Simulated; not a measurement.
## CaMoO$_{4}$: geometry relaxation (part 1 of 2)

The run: geometry relaxation of CaMoO$_{4}$ (I4₁/a, 12 atoms in the cell). Method and program: DFT r2SCAN, scalar-relativistic, plane waves, PAW, no spin polarisation.

The structure derives from an entry of the Crystallography Open Database. Figures and captions count atoms from 1; the log counts them from 0 in places.

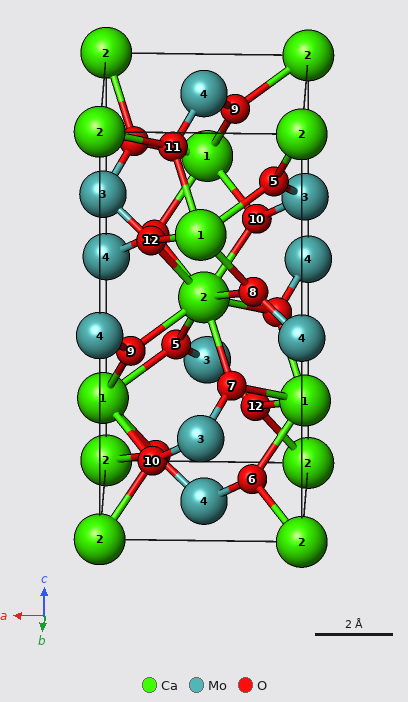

The input geometry (ball-and-stick view of the cell 2 times as large as that of the calculation, set on its symmetry axes, seen at an oblique angle; atoms are numbered from 1 in the order of the input). Near neighbours in the crystal (not all of them lie inside the picture): Ca has 8 O at 2.48 to 2.51 Å; Mo has 4 O at 1.79 Å; O has 2 Ca at 2.48 to 2.51 Å and 1 Mo at 1.79 Å.

**Key numbers**

```csv
quantity,value
outcome,converged
space group (tolerance 0.01 Å),I4₁/a (88)
electrons treated,96
free energy,−18139.4662 eV
Fermi energy,8.534 eV
gap on the k-point mesh,3.81 eV
pressure,0.00 GPa
final volume,155.42 Å³
largest force (length of the vector) at the end,0.003 eV/Å
final cell,"a = 6.785 Å, b = 6.785 Å, c = 6.785 Å, α = 134.70°, β = 134.70°, γ = 66.00°"
hardware,"4 threads of Arm Neoverse V1, 24 GiB of memory available, shared host"
wall time,66 s (CPU time 4.3 min)
peak memory,1.4 GiB
```

**Input**
```yaml
crystal:
  lattice:
    - [-2.6419337233, 2.6419337233, 5.7863680942]
    - [2.6419337233, -2.6419337233, 5.7863680942]
    - [2.6419337233, 2.6419337233, -5.7863680942]
  atoms:
    - { symbol: Ca, position: [0.75, 0.25, 0.5] }
    - { symbol: Ca, position: [0.0, 0.0, 0.0] }
    - { symbol: Mo, position: [0.25, 0.75, 0.5] }
    - { symbol: Mo, position: [0.5, 0.5, 0.0] }
    - { symbol: O, position: [0.577384967, 0.9797793279, 0.8895682573] }
    - { symbol: O, position: [0.7297793279, 0.3402110706, 0.9023943609] }
    - { symbol: O, position: [0.0902110706, 0.6878167097, 0.1104317427] }
    - { symbol: O, position: [0.4378167097, 0.827384967, 0.0976056391] }
    - { symbol: O, position: [0.172615033, 0.2702206721, 0.6104317427] }
    - { symbol: O, position: [0.0202206721, 0.9097889294, 0.5976056391] }
    - { symbol: O, position: [0.6597889294, 0.5621832903, 0.3895682573] }
    - { symbol: O, position: [0.3121832903, 0.422615033, 0.4023943609] }
basis:
  ecutwfc: 500
kpoints:
  mp_grid: { grid: [6, 6, 6] }
hamiltonian:
  xc: r2scan
scf:
  occupations: { method: gaussian, width: 0.02 }
output:
  forces: true
  stress: true
  eigenvalues: true
relax:
  adjacent_minimum: "off"
  f_tol: 0.005
  max_steps: 50
  cell: { stress_tol: 0.05 }
```

Command:
```bash
dft run input.yaml --threads 4 --pin off --max-ram 10240MiB --backend cpu --events-out ev --progress --plain --runs-dir out
```

**Output**
```
Engine: dft, aarch64-unknown-linux-gnu
Pseudopotentials: kind: paw
Pseudopotential: Ca, paw, valence charge 10, recommended cutoff 500 eV (meta_gga), Ca.paw
Pseudopotential: Mo, paw, valence charge 14, recommended cutoff 500 eV (meta_gga), Mo.paw
Pseudopotential: O, paw, valence charge 6, recommended cutoff 500 eV (meta_gga), O.paw
Functional definition: r2SCAN
  parameter k0 = 0.174
  parameter k1 = 0.065
  parameter a1 = 4.9479
  exchange = r2scan_x(k0 = k0, k1 = k1, a1 = a1)
  correlation = r2scan_c
Crystal: 12 atoms, lattice volume = 161.551 Å³
Basis set: ecut = 500 eV, 4101 PW (Γ), exchange–correlation on 216×216×216 points (64 copies of the dense FFT grid, shifted against one another)
Bands: 60, of which v1, the nominal top of the filled ones, is band 48 counted from 1 (47 counted from 0)
Symmetry: 8 space group operations
Space group: I41/a (ITA 88), of the structure as read, at distance tolerance 5.4e-5 Å
k-points: 36 of 216
Non-local potential: Ca, projectors of the file, l = 0: 3, l = 1: 2, l = 2: 2
Non-local potential: Mo, projectors of the file, l = 0: 3, l = 1: 2, l = 2: 2, l = 3: 1
Non-local potential: O, projectors of the file, l = 0: 2, l = 1: 2, l = 2: 1
PAW form: soft (Blöchl's): semilocal exchange-correlation on the pseudo side does not see the compensation charge
PAW frozen core: Ca, regenerated for the run's functional (the file was generated under x = pbe(κ = 0.804, μ = 0.2195149727645171), c = pbe(β = 0.06672455060314922))
PAW frozen core: Mo, regenerated for the run's functional (the file was generated under x = pbe(κ = 0.804, μ = 0.2195149727645171), c = pbe(β = 0.06672455060314922))
PAW frozen core: O, regenerated for the run's functional (the file was generated under x = pbe(κ = 0.804, μ = 0.2195149727645171), c = pbe(β = 0.06672455060314922))
PAW one-centre angular grid: Ca, 302 points (default); XC on 160 Gauss nodes
PAW one-centre angular grid: Mo, 590 points (default); XC on 160 Gauss nodes
PAW one-centre angular grid: O, 302 points (default); XC on 160 Gauss nodes
Initial density: superposition of atomic densities (neutral atoms: chi_scale 0, normalization atom), corrected by the library's trained network
Initial wavefunctions: pseudopotential atomic-orbital guess
Functional: x = r2scan, c = r2scan; τ floored in thin density (d = 2e-4 eV/Å³)
SCF iter   1: F=—  HF=-18139.337586 eV  |F-HF|=—  |Δ(HF+E_count)|=         —  Δρ=1.55e-2  dr2=6.05e-1  dr2_τ=7.36e-1  ethr=1.77e-3  ⟨swp⟩=7.6  Hψ=9187  notcnv=0  defer=4
preconditioner: auto → Resta (q_TF=auto, 2.502 Å⁻¹)  ε∞=4.2  [insulator: Δε(μ)=4.066 eV  Ē_g=14.209 eV  σ=0.020 eV  W_gap=1.00  n_scr=36 (ndim 8)  ℏωp=25.5 eV  f_vac=0.044  D(μ)=0.00/eV (n_scr^D=0)  ε∞_Penn≈4.2]
SCF iter   2: F=—  HF=-18139.412281 eV  |F-HF|=—  |Δ(HF+E_count)|=   7.47e-2  Δρ=9.15e-3  dr2=9.51e-2  dr2_τ=5.31e-2  ethr=6.31e-4  ⟨swp⟩=2.8  Hψ=4045  notcnv=0  defer=288
SCF iter   3: F=—  HF=-18139.398756 eV  |F-HF|=—  |Δ(HF+E_count)|=   1.35e-2  Δρ=3.10e-3  dr2=8.00e-3  dr2_τ=6.57e-4  ethr=9.91e-5  ⟨swp⟩=2.0  Hψ=2903  notcnv=0  defer=288
SCF iter   4: F=—  HF=-18139.397251 eV  |F-HF|=—  |Δ(HF+E_count)|=   1.50e-3  Δρ=6.49e-4  dr2=3.65e-4  dr2_τ=8.27e-5  ethr=8.34e-6  ⟨swp⟩=2.0  Hψ=3384  notcnv=0  defer=288
SCF iter   5: F=—  HF=-18139.397302 eV  |F-HF|=—  |Δ(HF+E_count)|=   5.09e-5  Δρ=1.34e-4  dr2=2.26e-5  dr2_τ=3.22e-6  ethr=3.80e-7  ⟨swp⟩=2.3  Hψ=3167  notcnv=0  defer=288
SCF iter   6: F=—  HF=-18139.397167 eV  |F-HF|=—  |Δ(HF+E_count)|=   1.35e-4  Δρ=2.02e-5  dr2=6.55e-7  dr2_τ=5.70e-8  ethr=2.36e-8  ⟨swp⟩=2.2  Hψ=3185  notcnv=0  defer=288
SCF iter   7: F=-18139.397168 eV  HF=-18139.397168 eV  |F-HF|=1.26e-8  |Δ(HF+E_count)|=   4.03e-7  Δρ=3.84e-6  dr2=3.16e-8  dr2_τ=2.31e-9  ethr=1.04e-10  ⟨swp⟩=11.2  Hψ=10447  notcnv=0
SCF 1 converged in 7 iterations: F = -18139.397168 eV  dr2 = 3.16e-8
  greatest PAW one-centre occupation: 0.997 electrons in one spin orbital (limit 2), on the Mo atom at site 3 (counted from 0), in its partial waves of l = 0
relax step   1: F+E_penalty+E_count = -18139.39716784 eV  Δ(F+E_penalty+E_count) = +0.000e0 eV  max|allowed force component| = 2.614e-1 eV/Å  Δτ_max = 0.0000 Å  P = -4.252 GPa  Ω = 161.551 Å³  (7 SCF iters, dr2 threshold 1.00e-7 eV, accepted)
Crystal: 12 atoms, lattice volume = 154.092 Å³
Basis set: ecut = 500 eV, 3933 PW (Γ), exchange–correlation on 216×216×216 points (64 copies of the dense FFT grid, shifted against one another)
Initial density: handed on by an earlier stage of this run
Initial wavefunctions: those handed on with the density
iter 1 solved again at ethr=2.21e-4 eV; its pass at ethr=3.10e-3 eV (dr2=2.12e-1 eV) is discarded
SCF iter   1: F=—  HF=-18139.512256 eV  |F-HF|=—  |Δ(HF+E_count)|=         —  Δρ=9.27e-3  dr2=2.13e-1  dr2_τ=6.72e-1  ethr=2.21e-4  ⟨swp⟩=2.5  Hψ=9064  notcnv=0
preconditioner: auto → Resta (q_TF=auto, 2.521 Å⁻¹)  ε∞=4.3  [insulator: Δε(μ)=3.924 eV  Ē_g=14.287 eV  σ=0.020 eV  W_gap=1.00  n_scr=36 (ndim 8)  ℏωp=26.1 eV  f_vac=0.033  D(μ)=0.00/eV (n_scr^D=0)  ε∞_Penn≈4.3]
SCF iter   2: F=—  HF=-18139.470982 eV  |F-HF|=—  |Δ(HF+E_count)|=   4.13e-2  Δρ=4.79e-3  dr2=2.96e-2  dr2_τ=1.40e-2  ethr=2.21e-4  ⟨swp⟩=3.0  Hψ=3981  notcnv=0
SCF iter   3: F=—  HF=-18139.468178 eV  |F-HF|=—  |Δ(HF+E_count)|=   2.80e-3  Δρ=2.20e-3  dr2=1.08e-2  dr2_τ=5.86e-4  ethr=3.08e-5  ⟨swp⟩=2.8  Hψ=3476  notcnv=0
SCF iter   4: F=—  HF=-18139.466447 eV  |F-HF|=—  |Δ(HF+E_count)|=   1.73e-3  Δρ=7.51e-4  dr2=1.16e-3  dr2_τ=7.24e-5  ethr=1.13e-5  ⟨swp⟩=3.6  Hψ=3792  notcnv=0
SCF iter   5: F=—  HF=-18139.466246 eV  |F-HF|=—  |Δ(HF+E_count)|=   2.02e-4  Δρ=1.92e-4  dr2=7.09e-5  dr2_τ=4.23e-6  ethr=1.21e-6  ⟨swp⟩=2.3  Hψ=3735  notcnv=0
SCF iter   6: F=—  HF=-18139.466265 eV  |F-HF|=—  |Δ(HF+E_count)|=   1.92e-5  Δρ=4.10e-5  dr2=4.07e-6  dr2_τ=2.41e-7  ethr=7.39e-8  ⟨swp⟩=2.0  Hψ=3783  notcnv=0
SCF iter   7: F=-18139.466265 eV  HF=-18139.466265 eV  |F-HF|=6.69e-8  |Δ(HF+E_count)|=   6.28e-8  Δρ=8.44e-6  dr2=1.37e-7  dr2_τ=1.29e-8  ethr=1.25e-9  ⟨swp⟩=7.8  Hψ=9427  notcnv=0
SCF 2 converged in 7 iterations: F = -18139.466265 eV  dr2 = 1.37e-7
relax step   2: F+E_penalty+E_count = -18139.46626505 eV  Δ(F+E_penalty+E_count) = -6.910e-2 eV  max|allowed force component| = 2.813e-2 eV/Å  Δτ_max = 0.0392 Å  P = +0.616 GPa  Ω = 154.092 Å³  energy of the carried Pulay correction = +3.696e-3 eV  (7 SCF iters, dr2 threshold 1.20e-6 eV, accepted)
Crystal: 12 atoms, lattice volume = 155.456 Å³
Basis set: ecut = 500 eV, 3997 PW (Γ), exchange–correlation on 216×216×216 points (64 copies of the dense FFT grid, shifted against one another)
iter 1 solved again at ethr=1.08e-5 eV; its pass at ethr=3.10e-3 eV (dr2=1.04e-2 eV) is discarded
SCF iter   1: F=—  HF=-18139.459251 eV  |F-HF|=—  |Δ(HF+E_count)|=         —  Δρ=2.01e-3  dr2=9.94e-3  dr2_τ=5.50e-2  ethr=1.08e-5  ⟨swp⟩=3.1  Hψ=8628  notcnv=0
preconditioner: auto → Resta (q_TF=auto, 2.518 Å⁻¹)  ε∞=4.4  [insulator: Δε(μ)=3.772 eV  Ē_g=14.136 eV  σ=0.020 eV  W_gap=1.00  n_scr=36 (ndim 8)  ℏωp=26.0 eV  f_vac=0.042  D(μ)=0.00/eV (n_scr^D=0)  ε∞_Penn≈4.4]
SCF iter   2: F=—  HF=-18139.469771 eV  |F-HF|=—  |Δ(HF+E_count)|=   1.05e-2  Δρ=1.05e-3  dr2=1.45e-3  dr2_τ=6.33e-4  ethr=1.04e-5  ⟨swp⟩=2.1  Hψ=3717  notcnv=0
SCF iter   3: F=—  HF=-18139.469621 eV  |F-HF|=—  |Δ(HF+E_count)|=   1.50e-4  Δρ=5.07e-4  dr2=5.18e-4  dr2_τ=3.33e-5  ethr=1.51e-6  ⟨swp⟩=2.2  Hψ=2855  notcnv=0
SCF iter   4: F=—  HF=-18139.469405 eV  |F-HF|=—  |Δ(HF+E_count)|=   2.16e-4  Δρ=2.45e-4  dr2=9.84e-5  dr2_τ=6.82e-6  ethr=5.40e-7  ⟨swp⟩=2.0  Hψ=3068  notcnv=0
SCF iter   5: F=—  HF=-18139.469403 eV  |F-HF|=—  |Δ(HF+E_count)|=   2.16e-6  Δρ=8.04e-5  dr2=7.18e-6  dr2_τ=5.75e-7  ethr=1.03e-7  ⟨swp⟩=3.0  Hψ=4144  notcnv=0
SCF iter   6: F=-18139.469406 eV  HF=-18139.469407 eV  |F-HF|=4.61e-7  |Δ(HF+E_count)|=   3.54e-6  Δρ=2.41e-5  dr2=9.80e-7  dr2_τ=8.75e-8  ethr=1.25e-9  ⟨swp⟩=8.2  Hψ=9943  notcnv=0
SCF 3 converged in 6 iterations: F = -18139.469406 eV  dr2 = 9.80e-7
relax step   3: F+E_penalty+E_count = -18139.46940612 eV  Δ(F+E_penalty+E_count) = -3.141e-3 eV  max|allowed force component| = 1.264e-2 eV/Å  Δτ_max = 0.0124 Å  P = -0.080 GPa  Ω = 155.456 Å³  energy of the carried Pulay correction = +3.007e-3 eV  (6 SCF iters, dr2 threshold 1.20e-6 eV, accepted)
Crystal: 12 atoms, lattice volume = 155.419 Å³
iter 1 solved again at ethr=5.78e-9 eV; its pass at ethr=3.10e-3 eV (dr2=5.55e-6 eV) is discarded
SCF iter   1: F=—  HF=-18139.469450 eV  |F-HF|=—  |Δ(HF+E_count)|=         —  Δρ=7.68e-5  dr2=4.75e-6  dr2_τ=8.89e-5  ethr=5.78e-9  ⟨swp⟩=3.0  Hψ=8708  notcnv=0
preconditioner: auto → Resta (q_TF=auto, 2.518 Å⁻¹)  ε∞=4.4  [insulator: Δε(μ)=3.805 eV  Ē_g=14.165 eV  σ=0.020 eV  W_gap=1.00  n_scr=36 (ndim 8)  ℏωp=26.0 eV  f_vac=0.041  D(μ)=0.00/eV (n_scr^D=0)  ε∞_Penn≈4.4]
SCF iter   2: F=—  HF=-18139.469467 eV  |F-HF|=—  |Δ(HF+E_count)|=   1.78e-5  Δρ=3.81e-5  dr2=1.43e-6  dr2_τ=1.82e-7  ethr=4.95e-9  ⟨swp⟩=2.0  Hψ=3888  notcnv=0
SCF iter   3: F=—  HF=-18139.469468 eV  |F-HF|=—  |Δ(HF+E_count)|=   3.19e-7  Δρ=1.70e-5  dr2=4.19e-7  dr2_τ=8.30e-8  ethr=1.49e-9  ⟨swp⟩=2.0  Hψ=3768  notcnv=0
SCF iter   4: F=—  HF=-18139.469468 eV  |F-HF|=—  |Δ(HF+E_count)|=   2.82e-8  Δρ=6.74e-6  dr2=6.23e-8  dr2_τ=1.41e-8  ethr=4.36e-10  ⟨swp⟩=2.1  Hψ=3060  notcnv=0
SCF iter   5: F=-18139.469468 eV  HF=-18139.469468 eV  |F-HF|=2.52e-9  |Δ(HF+E_count)|=   6.46e-9  Δρ=1.86e-6  dr2=2.81e-9  dr2_τ=4.01e-10  ethr=3.44e-11  ⟨swp⟩=5.6  Hψ=7587  notcnv=0
SCF 4 converged in 5 iterations: F = -18139.469468 eV  dr2 = 2.81e-9
relax step   4: F+E_penalty+E_count = -18139.46946782 eV  Δ(F+E_penalty+E_count) = -6.169e-5 eV  max|allowed force component| = 2.462e-3 eV/Å  Δτ_max = 0.0005 Å  P = -0.020 GPa  Ω = 155.419 Å³  energy of the carried Pulay correction = +3.025e-3 eV  (5 SCF iters, dr2 threshold 3.30e-8 eV, accepted)
Basis set: ecut = 500 eV, 3997 PW (Γ), exchange–correlation on 200×200×200 points (64 copies of the dense FFT grid, shifted against one another)
Initial wavefunctions: pseudopotential atomic-orbital guess (no wavefunctions were taken with the density)
iter 1 solved again at ethr=7.42e-8 eV; its pass at ethr=3.10e-3 eV (dr2=7.12e-5 eV) is discarded
SCF iter   1: F=—  HF=-18139.466178 eV  |F-HF|=—  |Δ(HF+E_count)|=         —  Δρ=1.26e-4  dr2=2.38e-6  dr2_τ=1.43e-5  ethr=7.42e-8  ⟨swp⟩=3.2  Hψ=15098  notcnv=0
SCF iter   2: F=—  HF=-18139.466169 eV  |F-HF|=—  |Δ(HF+E_count)|=   9.24e-6  Δρ=6.59e-5  dr2=6.88e-7  dr2_τ=8.11e-7  ethr=2.48e-9  ⟨swp⟩=2.2  Hψ=3898  notcnv=0
SCF iter   3: F=—  HF=-18139.466170 eV  |F-HF|=—  |Δ(HF+E_count)|=   1.30e-6  Δρ=1.42e-5  dr2=2.96e-7  dr2_τ=4.97e-8  ethr=7.17e-10  ⟨swp⟩=2.0  Hψ=3311  notcnv=0
SCF iter   4: F=—  HF=-18139.466170 eV  |F-HF|=—  |Δ(HF+E_count)|=   4.83e-8  Δρ=1.81e-6  dr2=7.54e-10  dr2_τ=8.85e-10  ethr=3.09e-10  ⟨swp⟩=2.2  Hψ=2908  notcnv=0
SCF iter   5: F=-18139.466170 eV  HF=-18139.466170 eV  |F-HF|=1.64e-10  |Δ(HF+E_count)|=   2.26e-9  Δρ=4.92e-7  dr2=1.17e-10  dr2_τ=2.93e-11  ethr=1.00e-12  ⟨swp⟩=6.2  Hψ=8657  notcnv=0
SCF 5 converged in 5 iterations: F = -18139.466170 eV  dr2 = 1.17e-10
relax step   5: F+E_penalty+E_count = -18139.46616985 eV  Δ(F+E_penalty+E_count) = +3.298e-3 eV  max|allowed force component| = 2.123e-3 eV/Å  Δτ_max = 0.0000 Å  P = -0.002 GPa  Ω = 155.419 Å³  stress off target by 3.38e-3 GPa  SCF on the basis re-selected at this cell (its energy is not comparable with the rows above)  (5 SCF iters)
```

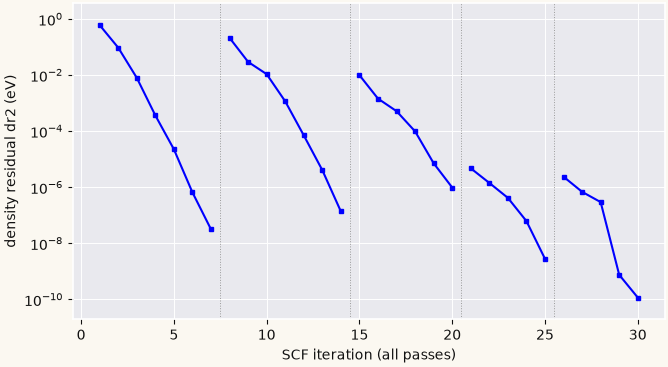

Convergence of the self-consistent field: density residual dr2 against the SCF iteration. The dotted lines part the SCF passes of the relaxation: geometry steps, rejected trials and re-solves on a re-selected basis. The 5 passes take 5 to 7 iterations each, 30 in all.

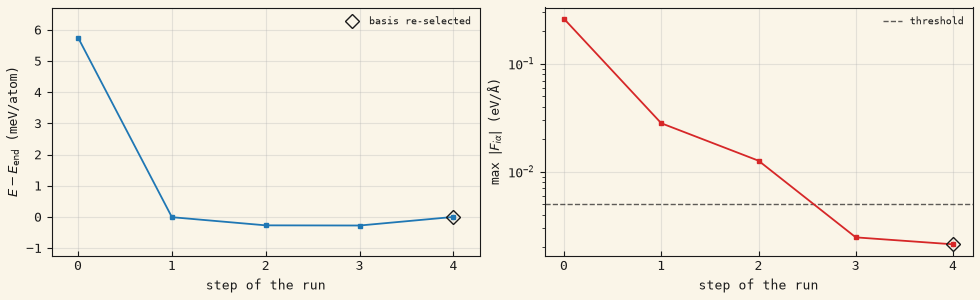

Progress of the relaxation, step by step (the first geometry is step 0 here and step 1 in the log).
